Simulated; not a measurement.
**Run report: PtSe2, band-structure calculation**

- system: PtSe2 (3 atoms in the cell)
- method: DFT PBEsol+D3(BJ), scalar-relativistic, plane waves, PAW, no spin polarisation

The structure derives from an entry of the Crystallography Open Database. Figures and captions count atoms from 1; the log counts them from 0 in places.

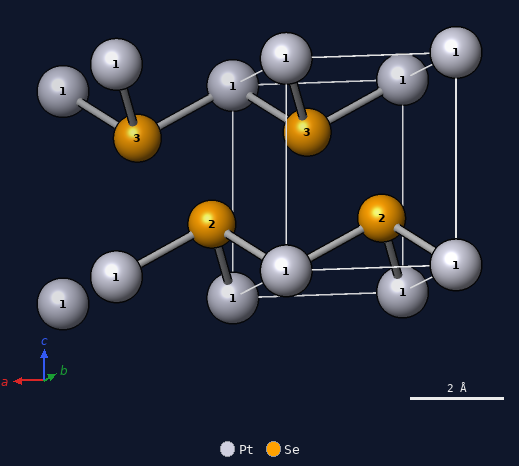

Figure 1. The structure as given in the input (ball-and-stick view of the cell of the calculation, repeated 2 × 1 × 1, seen at an oblique angle; atoms are numbered from 1 in the order of the input).

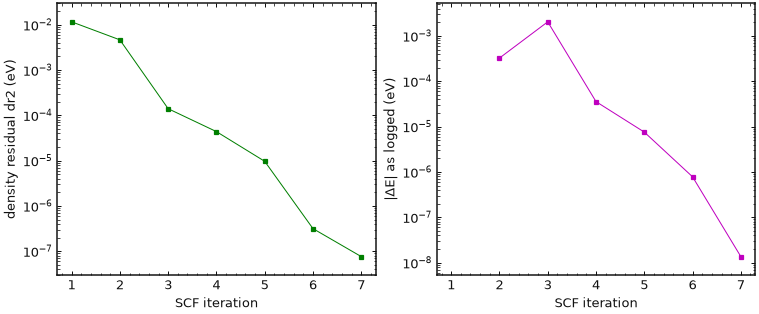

Figure 2. Convergence of the self-consistent field: density residual dr2 and size of the energy change against the SCF iteration. The residual falls at every step.

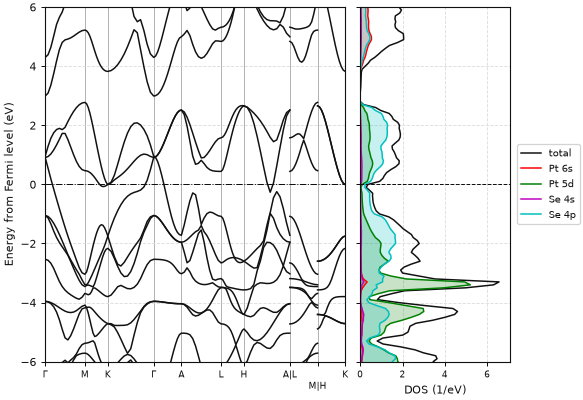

Figure 3. Band structure along Γ–M–K–Γ–A–L–H–A|L–M|H–K and density of states (projected on Löwdin-orthogonalised atomic shells), with energies from the Fermi level. Bands cross the Fermi level: a metal at this level of theory.

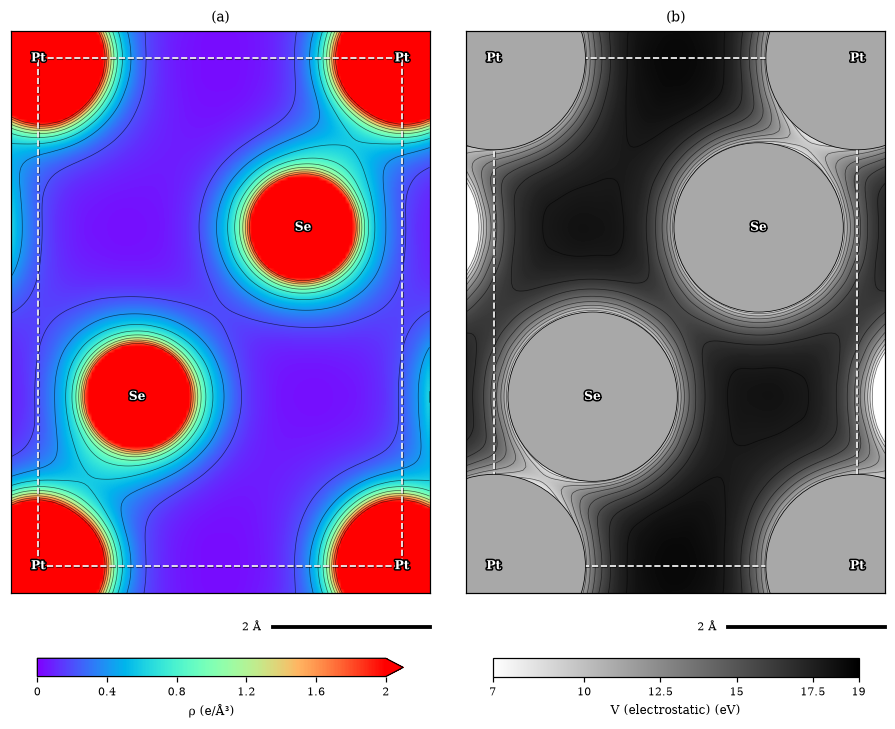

Figure 4. (a) valence electron density; (b) electrostatic potential energy of an electron on the (110) plane of the conventional cell. Grey discs, where drawn, cover atomic cores. Pt–Se (2.50 Å): ρ is about 0.59 e/Å³ halfway. Away from the nuclei the density in this plane falls to 0.03 e/Å³ at its lowest. Outside the cores the potential energy rises away from the atoms and is highest about 2.3 Å from the nearest atoms; outside the discs it spans about 11 eV, and its zero is arbitrary. The plotted fields are those of the smooth pseudo-waves, so they aren't physical inside the PAW spheres.

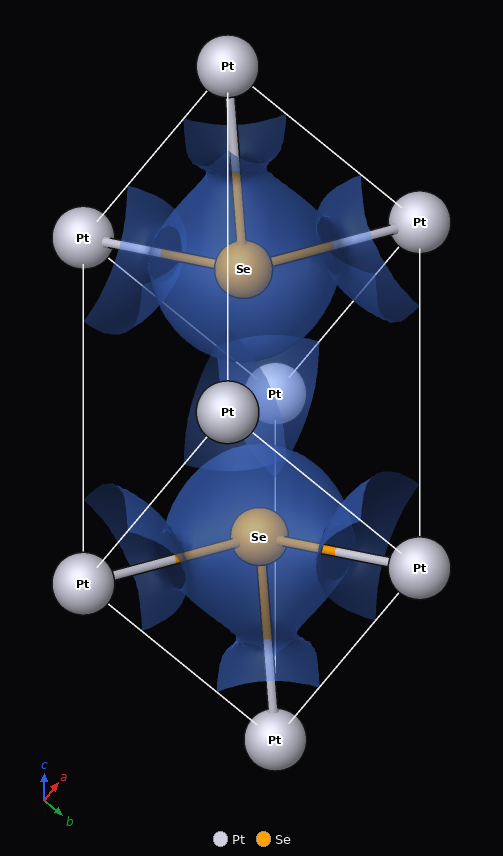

Figure 5. Isosurface of the valence pseudo-density at 0.5 e/Å³ (blue), seen at an oblique angle. Sticks mark near contacts. The outline is the cell set on symmetry axes. At this value the density is joined into sheets; it holds about 85 % of the electrons treated as valence (semicore included). On the grid the lowest density along these lines, outside the cores, is 0.59 e/Å³ (Pt–Se, 2.50 Å).

The input that produced these results follows, with the program's output.

## Input
```yaml
crystal:
  lattice:
    - [3.7385007314, 0.0, 0.0]
    - [-1.8692503657, 3.2376366055, 0.0]
    - [0.0, 0.0, 4.637299477]
  atoms:
    - { symbol: Pt, position: [0.0, 0.0, 0.0] }
    - { symbol: Se, position: [0.3333333333, 0.6666666667, 0.2717861479] }
    - { symbol: Se, position: [0.6666666667, 0.3333333333, 0.7282138521] }
basis:
  ecutwfc: 420
kpoints:
  mp_grid: { grid: [12, 12, 8] }
  band_path:
    path:
      - [[0.0, 0.0, 0.0], [0.5, 0.0, 0.0], [0.33333333, 0.33333333, 0.0], [0.0, 0.0, 0.0], [0.0, 0.0, 0.5], [0.5, 0.0, 0.5], [0.33333333, 0.33333333, 0.5], [0.0, 0.0, 0.5]]
      - [[0.5, 0.0, 0.5], [0.5, 0.0, 0.0]]
      - [[0.33333333, 0.33333333, 0.5], [0.33333333, 0.33333333, 0.0]]
    npoints: 14
hamiltonian:
  xc: pbesol
  dispersion: d3bj
scf:
  occupations: { method: gaussian, width: 0.1 }
  n_extra_bands: 7
output:
  forces: true
  stress: true
  eigenvalues: true
  populations: true
  dos: { projected: true, de: 0.02, nscf_kmesh: { grid: [18, 18, 12] } }
  bader: true
  write_density: true
  write_potential: true
  elf: true
  volumetric_format: npy
```

Launched with:
```bash
dft run input.yaml --threads 1 --pin off --max-ram 2560MiB --backend cpu --events-out ev --progress --plain --runs-dir out
```

## Log
```
scf.n_extra_bands = 7 over 25 filled bands (N_el = 50.0): the run solves 32 bands
Engine: dft, x86_64-unknown-linux-gnu
Pseudopotentials: kind: paw
Pseudopotential: Pt, paw, valence charge 18, recommended cutoff 420 eV (normal), Pt.paw
Pseudopotential: Se, paw, valence charge 16, recommended cutoff 420 eV (normal), Se.paw
Functional definition: PBEsol
  exchange = pbesol_x
  correlation = pbesol_c
Crystal: 3 atoms, lattice volume = 56.129 Å³
Basis set: ecut = 420 eV, 1095 PW (Γ), exchange–correlation on 50×50×64 points (8 copies of the dense FFT grid, shifted against one another)
Bands: 32, of which v1, the nominal top of the filled ones, is band 25 counted from 1 (24 counted from 0)
Symmetry: 12 space group operations
Space group: P-3m1 (ITA 164), of the structure as read, at distance tolerance 3.8e-5 Å
k-points: 131 of 1152
Non-local potential: Pt, projectors of the file, l = 0: 3, l = 1: 2, l = 2: 2, l = 3: 1
Non-local potential: Se, projectors of the file, l = 0: 2, l = 1: 2, l = 2: 3, l = 3: 1
PAW form: soft (Blöchl's): semilocal exchange-correlation on the pseudo side does not see the compensation charge
PAW frozen core: Pt, regenerated for the run's functional, and the local potential with it (the file was generated under x = pbe(κ = 0.804, μ = 0.2195149727645171), c = pbe(β = 0.06672455060314922))
PAW frozen core: Se, regenerated for the run's functional, and the local potential with it (the file was generated under x = pbe(κ = 0.804, μ = 0.2195149727645171), c = pbe(β = 0.06672455060314922))
PAW one-centre angular grid: Pt, 590 points (default); XC on 64 Gauss nodes
PAW one-centre angular grid: Se, 590 points (default); XC on 64 Gauss nodes
Initial density: superposition of atomic densities (neutral atoms: chi_scale 0, normalization atom), corrected by the library's trained network
Initial wavefunctions: pseudopotential atomic-orbital guess
Functional: x = pbesol(κ = 0.804, μ = 0.12345679012345678), c = pbesol(β = 0.046)
SCF iter   1: F=—  HF=-23234.825002 eV  |F-HF|=—  |Δ(HF+E_count)|=         —  Δρ=4.35e-3  dr2=1.16e-2  ethr=1.77e-3  ⟨swp⟩=5.3  Hψ=16141  notcnv=0  defer=5
preconditioner: auto → LDOS  [metal: Δε(μ)=0.048 eV  Ē_g=11.693 eV  σ=0.100 eV  W_gap=0.26  n_scr=20 (ndim 8)  ℏωp=23.2 eV  f_vac=0.014  D(μ)=0.78/eV (n_scr^D=2)  β→1.0]
SCF iter   2: F=—  HF=-23234.825326 eV  |F-HF|=—  |Δ(HF+E_count)|=   3.24e-4  Δρ=2.74e-3  dr2=4.64e-3  ethr=2.31e-5  ⟨swp⟩=2.0  Hψ=8969  notcnv=0  defer=244
preconditioner: auto → Kerker (q_TF=auto, 2.676 Å⁻¹)  [metal: Δε(μ)=0.028 eV  Ē_g=11.714 eV  σ=0.100 eV  W_gap=0.16  n_scr=20 (ndim 8)  ℏωp=23.2 eV  f_vac=0.010  D(μ)=0.82/eV (n_scr^D=2)  β→0.5]
SCF iter   3: F=—  HF=-23234.823286 eV  |F-HF|=—  |Δ(HF+E_count)|=   2.04e-3  Δρ=6.13e-4  dr2=1.40e-4  ethr=9.27e-6  ⟨swp⟩=2.0  Hψ=6815  notcnv=0  defer=244
SCF iter   4: F=—  HF=-23234.823321 eV  |F-HF|=—  |Δ(HF+E_count)|=   3.55e-5  Δρ=1.86e-4  dr2=4.37e-5  ethr=2.80e-7  ⟨swp⟩=2.3  Hψ=5984  notcnv=0  defer=244
SCF iter   5: F=—  HF=-23234.823314 eV  |F-HF|=—  |Δ(HF+E_count)|=   7.56e-6  Δρ=9.69e-5  dr2=9.65e-6  ethr=8.73e-8  ⟨swp⟩=2.1  Hψ=6694  notcnv=0  defer=244
SCF iter   6: F=—  HF=-23234.823313 eV  |F-HF|=—  |Δ(HF+E_count)|=   7.81e-7  Δρ=2.73e-5  dr2=3.15e-7  ethr=1.93e-8  ⟨swp⟩=2.0  Hψ=5099  notcnv=0  defer=244
SCF iter   7: F=-23234.823313 eV  HF=-23234.823313 eV  |F-HF|=9.47e-9  |Δ(HF+E_count)|=   1.36e-8  Δρ=1.13e-5  dr2=7.60e-8  ethr=2.00e-10  ⟨swp⟩=10.8  Hψ=27917  notcnv=0
SCF 1 converged in 7 iterations: F = -23234.823313 eV  dr2 = 7.60e-8
  greatest PAW one-centre occupation: 1.000 electrons in one spin orbital (limit 2), on the Pt atom at site 0 (counted from 0), in its partial waves of l = 0
NSCF: frozen V_eff on 129 k-points
NSCF: frozen V_eff on 394 k-points
SCF converged after 7 iterations
Free energy (F): -23234.823313 eV
Harris-Foulkes:  -23234.823313 eV  (|F-HF|=9.47e-9)
Internal energy: -23234.819292 eV  (E = F + TS)
E sigma→0 (E₀):  -23234.821302 eV
Entropy (-TS):   -0.004021 eV (-1.340 meV/atom)
Fermi energy:    14.664888 eV
--- Per-component energies (eV) ---
  E_band       = -894.268285
  E_kinetic    = 877.010036
  E_local      = -6217.524290  (includes V_loc(G=0)·N_el)
  E_nonlocal   = -980.277386
  E_hartree    = 2893.189736
  E_xc         = -468.504662
  E_vxc        = -500.653407  (∫ρ·V_xc dr)
  E_paw        = -13053.933305  (= ΣΔE_a)
  E_vpaw       = 140.797158  (= ΣTr[D̂ρ^β])
  E_aug_tail   = -0.001024  (compensation charges beyond the density's cutoff)
  E_ewald      = -6285.690831
  E_disp       = -1.391448  (pairwise vdW)
  E_core_change = 2.303882  (= ΣΔE_core)
  E_smearing   = -0.004021  (= −TS)
  E_closure    = -0.000000  (closes the sum)
  Σ components = -23234.823313   (vs F -23234.823313, Δ=0.00e0)
--- Forces (eV/Å), atoms counted from 1 ---
  atom   1  Pt     0.00000000     0.00000000     0.00000000
  atom   2  Se     0.00000000    -0.00000000     0.00024886
  atom   3  Se    -0.00000000     0.00000000    -0.00024886
  max |Σ_I F_I| component: 1.16e-18 eV/Å
--- Stress (GPa, compression-positive) ---
        0.004582      -0.000000       0.000000
        0.000000       0.004582      -0.000000
        0.000000      -0.000000      -0.011104
  P = ⅓ Tr σ = -0.0006 GPa (-0.006 kbar)
--- Band table (eV; the first three rows and the last of 131) ---
  k-point 0: bands = ["-84.8174", "-39.0394", "-39.0394", "-38.9407", "-34.0149", "-34.0149", "-34.0106", "-34.0106", "-34.0061", "-34.0061", "-34.0000", "-33.9991", "-33.9991", "-33.9983", "-1.4829", "2.1394", "7.1616", "8.1144", "8.1144", "10.7071", "10.7071", "12.1296", "13.6121", "13.6121", "15.5747", "15.5747", "15.6177", "17.6556", "18.9616", "21.8413", "21.8413", "26.2737"]
  k-point 1: bands = ["-84.8174", "-39.0394", "-39.0394", "-38.9407", "-34.0146", "-34.0146", "-34.0108", "-34.0108", "-34.0059", "-34.0059", "-34.0001", "-33.9994", "-33.9994", "-33.9982", "-1.3946", "1.8851", "7.4744", "8.1337", "8.1337", "10.6925", "10.6925", "12.1205", "13.4391", "13.4391", "15.1196", "15.8215", "15.8215", "17.8289", "19.4604", "21.7878", "21.7878", "25.8651"]
  k-point 2: bands = ["-84.8174", "-39.0394", "-39.0394", "-38.9408", "-34.0139", "-34.0139", "-34.0112", "-34.0112", "-34.0052", "-34.0052", "-34.0004", "-34.0004", "-34.0002", "-33.9981", "-1.1336", "1.2829", "8.1814", "8.1814", "8.2377", "10.6610", "10.6610", "12.0715", "13.1003", "13.1003", "14.1239", "16.3693", "16.3693", "18.3969", "20.3758", "21.5957", "21.5957", "24.7934"]
  k-point 130: bands = ["-84.8172", "-39.0463", "-39.0463", "-38.9402", "-34.0123", "-34.0122", "-34.0122", "-34.0113", "-34.0051", "-34.0037", "-34.0037", "-34.0023", "-33.9982", "-33.9982", "0.8517", "0.8517", "7.7919", "7.7919", "8.5282", "9.7730", "10.2629", "10.2629", "11.0940", "12.0639", "12.0639", "17.3224", "17.3224", "21.5609", "22.0807", "22.4934", "22.4934", "24.9760"]
--- Löwdin populations: 3 sites ---
  site symbol       q [e]
     0     Pt     17.5286
     1     Se     16.1231
     2     Se     16.1231
  spilling = 0.004504 (of n_electrons = 50.000000)
--- Bader charges: 3 sites ---
  site symbol  charge [e]  shift [e]
     0     Pt      0.0149     0.0056
     1     Se     -0.0074     0.0028
     2     Se     -0.0074     0.0028
  estimated error of the sums over rays = 6.1e-4 e
```

## File bader_charges.tsv
```
# site	symbol	x_ang	y_ang	z_ang	partial_charge_e	electrons	volume_ang3	relative_density_drop	shared_charge_e	partial_wave_shift_e
# quadrature_error_electrons = 6.1e-4
0	Pt	0.0000	0.0000	0.0000	0.01485	77.98515	17.94	-	0.01485	0.00555
1	Se	0.0000	2.1584	1.2604	-0.00741	34.00741	19.09	-	-0.00741	0.00278
2	Se	1.8693	1.0792	3.3769	-0.00744	34.00744	19.09	-	-0.00744	0.00278
```

## File populations.tsv
```
# site	symbol	l	j	q
# orbitals = lowdin
# n_electrons = 50.000000
# spilling = 0.004504
0	Pt	0_5S	-	1.982186
0	Pt	0_6S	-	0.783625
0	Pt	1_5P	-	5.997395
0	Pt	2_5D	-	8.765432
1	Se	0_4S	-	1.884509
1	Se	1_4P	-	4.238694
1	Se	2_3D	-	9.999868
2	Se	0_4S	-	1.884509
2	Se	1_4P	-	4.238694
2	Se	2_3D	-	9.999868
```

## Key numbers

| quantity | value |
| --- | --- |
| outcome | converged |
| space group (tolerance 0.01 Å) | P-3m1 (164) |
| electrons treated | 50 |
| free energy | −23234.8233 eV |
| Fermi energy | 14.665 eV |
| gap on the k-point mesh | none (metallic) |
| pressure | 0.00 GPa |
| largest force (length of the vector) | under 0.001 eV/Å |
| hardware | 1 thread of Intel Xeon (Granite Rapids), 192 GiB of memory available, shared host |
| wall time | 38 s |
| peak memory | 0.69 GiB |

Spin–orbit coupling is left out, which matters for Pt.
